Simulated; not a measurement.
# Two runs on GaP

System: GaP (2 atoms in the cell).
Method of run A: DFT PBE, scalar-relativistic, plane waves, PAW, no spin polarisation.

The structure derives from a Materials Project entry. Text and figures count atoms from 1; the logs count them from 0 in places.

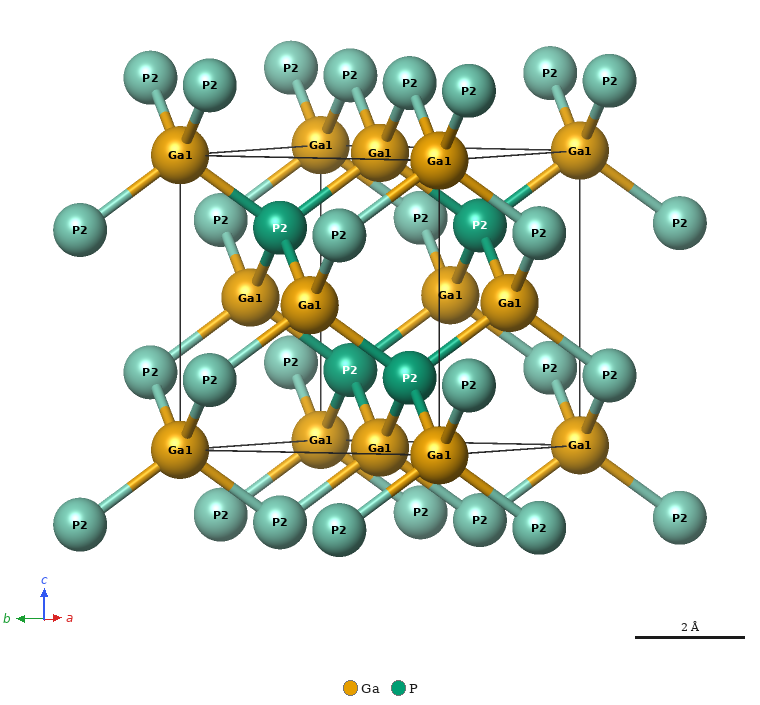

Fig. 1: The starting structure (ball-and-stick view of the cell 4 times as large as that of the calculation, set on its symmetry axes, seen at an oblique angle; neighbours outside the cell are drawn fainter; atoms are numbered from 1 in the order of the input). Near neighbours in the crystal (not all of them lie inside the picture): Ga has 4 P at 2.36 Å; P has 4 Ga at 2.36 Å.

**The input, run A**
```yaml
crystal:
  lattice:
    - [0.0, 2.72581249, 2.72581249]
    - [2.72581249, 0.0, 2.72581249]
    - [2.72581249, 2.72581249, 0.0]
  atoms:
    - { symbol: Ga, position: [0.0, 0.0, 0.0] }
    - { symbol: P, position: [0.75, 0.75, 0.75] }
basis:
  ecutwfc: 420
kpoints:
  mp_grid: { grid: [8, 8, 8] }
hamiltonian:
  xc: pbe
scf:
  occupations: { method: gaussian, width: 0.02 }
output:
  forces: true
  stress: true
  eigenvalues: true
relax:
  adjacent_minimum: "off"
  f_tol: 0.005
  max_steps: 80
  cell: { stress_tol: 0.05 }
```

Launched with:
```bash
dft run input.yaml --threads 4 --pin off --max-ram 8192MiB --backend cpu --events-out ev --progress --plain --runs-dir out
```

Hardware: 4 threads of Intel Xeon @ 2.70GHz, 189 GiB of memory available, shared host.

**Output, shortened to warnings, some set-up lines, iterations and results (run A)**
```
Basis set: ecut = 420 eV, 749 PW (Γ), exchange–correlation on 54×54×54 points (8 copies of the dense FFT grid, shifted against one another)
Symmetry: 24 space group operations
k-points: 29 of 512 (time reversal used)
Initial density: superposition of atomic densities (neutral atoms: chi_scale 0, normalization atom), corrected by the library's trained network
[...]
SCF iter   1: F=—  HF=-4539.549304 eV  |F-HF|=—  |Δ(HF+E_count)|=         —  Δρ=1.57e-3  dr2=1.34e-3  ethr=1.77e-3  ⟨swp⟩=6.6  Hψ=2582  notcnv=0
SCF iter   2: F=—  HF=-4539.548430 eV  |F-HF|=—  |Δ(HF+E_count)|=   8.73e-4  Δρ=1.30e-3  dr2=4.63e-4  ethr=7.43e-6  ⟨swp⟩=2.5  Hψ=1006  notcnv=0
SCF iter   3: F=—  HF=-4539.548228 eV  |F-HF|=—  |Δ(HF+E_count)|=   2.02e-4  Δρ=4.32e-4  dr2=5.75e-5  ethr=2.57e-6  ⟨swp⟩=2.1  Hψ=737  notcnv=0
SCF iter   4: F=—  HF=-4539.548272 eV  |F-HF|=—  |Δ(HF+E_count)|=   4.40e-5  Δρ=1.27e-4  dr2=4.26e-6  ethr=3.20e-7  ⟨swp⟩=2.0  Hψ=642  notcnv=0
SCF iter   5: F=—  HF=-4539.548272 eV  |F-HF|=—  |Δ(HF+E_count)|=   2.20e-7  Δρ=3.18e-5  dr2=4.36e-7  ethr=2.37e-8  ⟨swp⟩=2.0  Hψ=638  notcnv=0
[... 19 lines ...]
SCF iter   4: F=—  HF=-4539.557395 eV  |F-HF|=—  |Δ(HF+E_count)|=   4.34e-5  Δρ=3.82e-6  dr2=1.31e-9  ethr=4.25e-10  ⟨swp⟩=2.0  Hψ=644  notcnv=0
SCF iter   5: F=—  HF=-4539.557395 eV  |F-HF|=—  |Δ(HF+E_count)|=   9.18e-8  Δρ=4.45e-7  dr2=6.91e-11  ethr=7.26e-12  ⟨swp⟩=2.1  Hψ=642  notcnv=0
SCF iter   6: F=-4539.557395 eV  HF=-4539.557395 eV  |F-HF|=1.06e-10  |Δ(HF+E_count)|=  2.18e-10  Δρ=1.88e-7  dr2=9.03e-12  ethr=1.00e-12  ⟨swp⟩=6.9  Hψ=2011  notcnv=0
SCF 4 converged in 6 iterations: F = -4539.557395 eV  dr2 = 9.03e-12
relax step   4: F+E_penalty+E_count = -4539.55739522 eV  Δ(F+E_penalty+E_count) = -3.185e-4 eV  max|allowed force component| = 8.095e-17 eV/Å  Δτ_max = 0.0000 Å  P = +0.040 …
basis re-selected at this cell: Δ(F+E_penalty+E_count) = -3.185e-4 eV, ΔP = +0.003 GPa vs the last step (what re-selecting the basis moved, of the pressure what is left beyond the Pulay correction that the steps carried, after the strain that the cell walked since its last selection, with what the …
SCF converged after 6 iterations
Free energy (F): -4539.557395 eV
Harris-Foulkes:  -4539.557395 eV  (|F-HF|=1.06e-10)
Internal energy: -4539.557395 eV  (E = F + TS)
E sigma→0 (E₀):  -4539.557395 eV
Fermi energy:    7.504863 eV
--- Per-component energies (eV) ---
  E_band       = -63.679825
  E_kinetic    = 185.390559
  E_local      = -2220.447416  (includes V_loc(G=0)·N_el)
  E_nonlocal   = 458.829239
  E_hartree    = 1025.160463
  E_xc         = -130.312300
  E_vxc        = -118.411546  (∫ρ·V_xc dr)
  E_paw        = -2558.555828  (= ΣΔE_a)
  E_vpaw       = -419.361489  (= ΣTr[D̂ρ^β])
  E_aug_tail   = -0.000086  (compensation charges beyond the density's cutoff)
  E_ewald      = -1299.622026
  E_smearing   = -0.000000  (= −TS)
  E_closure    = -0.000000  (closes the sum)
  Σ components = -4539.557395   (vs F -4539.557395, Δ=0.00e0)
--- Forces (eV/Å), atoms counted from 1 ---
  atom   1  Ga    -0.00000000     0.00000000     0.00000000
  atom   2  P      0.00000000     0.00000000    -0.00000000
  max |Σ_I F_I| component: 7.86e-17 eV/Å
--- Stress (GPa, compression-positive) ---
        0.039848       0.000000       0.000000
        0.000000       0.039848       0.000000
        0.000000       0.000000       0.039848
  P = ⅓ Tr σ = 0.0398 GPa (0.398 kbar)
--- Relaxed structure (3 steps of the walk, 3 accepted, 1 SCFs on fresh bases) ---
  F+E_penalty+E_count = -4539.55739522 eV   max|allowed force component| = 8.095e-17 eV/Å   (the final SCF, on the basis selected at the relaxed cell)
  cell:  # Å, volume = 41.7099 Å³
    - [8.152595252632945e-34, 2.752558483383627, 2.752558483383627]
    - [2.752558483383627, 4.280112507632295e-33, 2.752558483383627]
    - [2.752558483383627, 2.752558483383627, 4.280112507632295e-33]
  atoms:
    - { symbol: Ga, position: [8.360872617684092e-34, -8.714148925473561e-34, -8.125355079157779e-34] }
    - { symbol: P, position: [0.75, 0.75, 0.75] }
```

The input of run B differs as follows (lines with − go, lines with + come):
```diff
+  max_iter: 80
+magnetization:
+  spin_polarized: true
+  initial_magnetization: 15
```

What does this change do to the results?

The energy is the same within 0.01 meV per atom. With spin allowed, the absolute moment of the cell comes to 0.00 μB. The SCF takes 40 iterations over all geometry steps against 21. On the same kind of shared host run B took about 3.4 times as long. The two runs start from different initial densities, which also moves the count.

**Output, shortened to warnings, some set-up lines, iterations and results (run B)**
```
WARN: the starting moments were not kept: the SCF closed with an absolute magnetisation of 1.2e-6 μB, where they sum to 15 μB in size (2 sites). That is at most 0.1 of that sum. Measured as dr2_m measures the in/out step, that magnetisation stands 1.7e-13 eV from none, at or under the dr2_threshold of 1.0e-7 eV: it is no larger than a step whose dr2_m would equal this threshold. The system may …
Basis set: ecut = 420 eV, 749 PW (Γ), exchange–correlation on 54×54×54 points (8 copies of the dense FFT grid, shifted against one another)
Symmetry: 24 space group operations
k-points: 29 of 512 (time reversal used)
Initial density: superposition of atomic densities (chi_scale 0.1, normalization cell)
[...]
SCF iter   1: F=—  HF=-4429.211500 eV  |F-HF|=—  |Δ(HF+E_count)|=         —  Δρ=5.41e-1 (↑5.41e-1 ↓1.67e-1)  dr2=1.35e2  dr2_m=1.37e1  M=15.000 μB ∫|m|=15.000 μB  β_m=1.00  …
SCF iter   2: F=—  HF=-4531.582788 eV  |F-HF|=—  |Δ(HF+E_count)|=         —  Δρ=5.12e-1 (↑2.83e-1 ↓5.12e-1)  dr2=1.45e1  dr2_m=5.74e1  M=1.151 μB ∫|m|=1.151 μB  β_m=0.30  …
SCF iter   3: F=—  HF=-4530.215487 eV  |F-HF|=—  |Δ(HF+E_count)|=    1.37e0  Δρ=3.46e-1 (↑2.13e-1 ↓3.46e-1)  dr2=4.83e0  dr2_m=2.84e1  M=0.331 μB ∫|m|=0.361 μB  β_m=0.30  …
SCF iter   4: F=—  HF=-4534.440602 eV  |F-HF|=—  |Δ(HF+E_count)|=    4.23e0  Δρ=2.01e-1 (↑1.87e-1 ↓2.01e-1)  dr2=2.68e-1  dr2_m=1.40e1  M=0.089 μB ∫|m|=0.210 μB  β_m=0.30  …
SCF iter   5: F=—  HF=-4536.923831 eV  |F-HF|=—  |Δ(HF+E_count)|=    2.48e0  Δρ=1.52e-1 (↑1.23e-1 ↓1.52e-1)  dr2=3.33e-1  dr2_m=7.00e0  M=0.000 μB ∫|m|=0.142 μB  β_m=0.30  …
[... 38 lines ...]
SCF iter   5: F=—  HF=-4539.557395 eV  |F-HF|=—  |Δ(HF+E_count)|=   7.34e-6  Δρ=4.94e-7 (↑4.94e-7 ↓4.85e-7)  dr2=1.62e-10  dr2_m=1.06e-13  M=0.000 μB ∫|m|=0.000 μB  β_m=0.51  …
SCF iter   6: F=—  HF=-4539.557395 eV  |F-HF|=—  |Δ(HF+E_count)|=   5.63e-9  Δρ=1.91e-7 (↑1.91e-7 ↓1.86e-7)  dr2=3.71e-11  dr2_m=4.99e-14  M=0.000 μB ∫|m|=0.000 μB  β_m=0.76  …
SCF iter   7: F=-4539.557395 eV  HF=-4539.557395 eV  |F-HF|=3.82e-11  |Δ(HF+E_count)|=  6.25e-10  Δρ=4.03e-8 (↑3.99e-8 ↓4.03e-8)  dr2=1.27e-12  dr2_m=8.71e-16  M=0.000 μB …
SCF 4 converged in 7 iterations: F = -4539.557395 eV  dr2 = 1.27e-12
relax step   4: F+E_penalty+E_count = -4539.55739522 eV  Δ(F+E_penalty+E_count) = -3.184e-4 eV  max|allowed force component| = 7.864e-17 eV/Å  Δτ_max = 0.0000 Å  P = +0.039 …
basis re-selected at this cell: Δ(F+E_penalty+E_count) = -3.184e-4 eV, ΔP = +0.003 GPa vs the last step (what re-selecting the basis moved, of the pressure what is left beyond the Pulay correction that the steps carried, after the strain that the cell walked since its last selection, with what the …
SCF converged after 7 iterations
Magnetization: 0.0000 μB (9.0000 up, 9.0000 down)
Absolute magnetization: 0.0000 μB (∫|ρ↑−ρ↓|, with the PAW one-centre terms)
Spin contamination: 0.0000 ħ² per cell (⟨S²⟩ above its minimum at these occupations)
Per-site moments (μB) at R_I (Å): [(-7.428691297252367e-9, 0.9833149177505875), (1.1604260652054476e-8, 0.9833149177505875)]
Free energy (F): -4539.557395 eV
Harris-Foulkes:  -4539.557395 eV  (|F-HF|=3.82e-11)
Internal energy: -4539.557395 eV  (E = F + TS)
E sigma→0 (E₀):  -4539.557395 eV
Fermi energy:    7.504697 eV
--- Per-component energies (eV) ---
  E_band       = -63.681673
  E_kinetic    = 185.390249
  E_local      = -2220.454212  (includes V_loc(G=0)·N_el)
  E_nonlocal   = 458.829231
  E_hartree    = 1025.163033
  E_xc         = -130.312140
  E_vxc        = -118.411335  (∫ρ·V_xc dr)
  E_paw        = -2558.555896  (= ΣΔE_a)
  E_vpaw       = -419.361593  (= ΣTr[D̂ρ^β])
  E_aug_tail   = -0.000086  (compensation charges beyond the density's cutoff)
  E_ewald      = -1299.617573
  E_smearing   = -0.000000  (= −TS)
  E_closure    = 0.000000  (closes the sum)
  Σ components = -4539.557395   (vs F -4539.557395, Δ=0.00e0)
--- Forces (eV/Å), atoms counted from 1 ---
  atom   1  Ga    -0.00000000     0.00000000     0.00000000
  atom   2  P      0.00000000     0.00000000     0.00000000
  max |Σ_I F_I| component: 4.63e-17 eV/Å
--- Stress (GPa, compression-positive) ---
        0.039068      -0.000000      -0.000000
       -0.000000       0.039068      -0.000000
       -0.000000      -0.000000       0.039068
  P = ⅓ Tr σ = 0.0391 GPa (0.391 kbar)
--- Relaxed structure (3 steps of the walk, 3 accepted, 1 SCFs on fresh bases) ---
  F+E_penalty+E_count = -4539.55739522 eV   max|allowed force component| = 7.864e-17 eV/Å   (the final SCF, on the basis selected at the relaxed cell)
  cell:  # Å, volume = 41.7104 Å³
    - [-2.2419636944740594e-33, 2.752567914964735, 2.752567914964735]
    - [2.752567914964735, -6.1144464394747085e-33, 2.752567914964735]
[...]
```

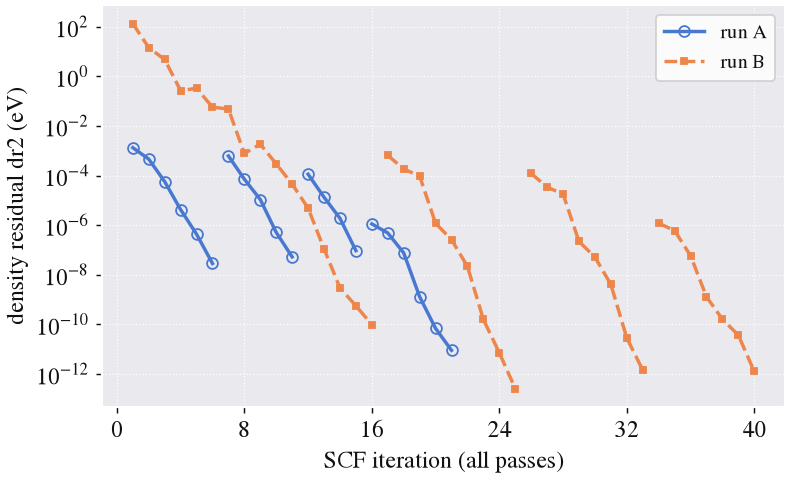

Fig. 2: Convergence of the two runs: density residual dr2 against the SCF iteration. A break in a curve parts two SCF passes. Run A takes 21 iterations in all, and run B takes 40.

**The two runs side by side**

| quantity | run A | run B |
| --- | --- | --- |
| outcome | converged | converged |
| free energy per atom (eV) | −2269.7787 | −2269.7787 |
| gap on the mesh (eV) | 1.58 | 1.58 |
| pressure (GPa) | 0.04 | 0.04 |
| largest force (eV/Å) | 0.000 | 0.000 |
| SCF iterations | 21 | 40 |
| irreducible k-points | 29 | 29 |
| net moment of the cell (μB) | – | 0.00 |
| absolute moment of the cell (μB) | – | 0.00 |
| wall time (shared host) | 4.4 s | 15 s |

For run B: A setting was made wrong on purpose: a spin that needn't suit the system (`magnetization`). It hardly changed the energy here: the run converged to that of the sound run within 1 meV per atom. Warnings: starting moments were lost or changed.
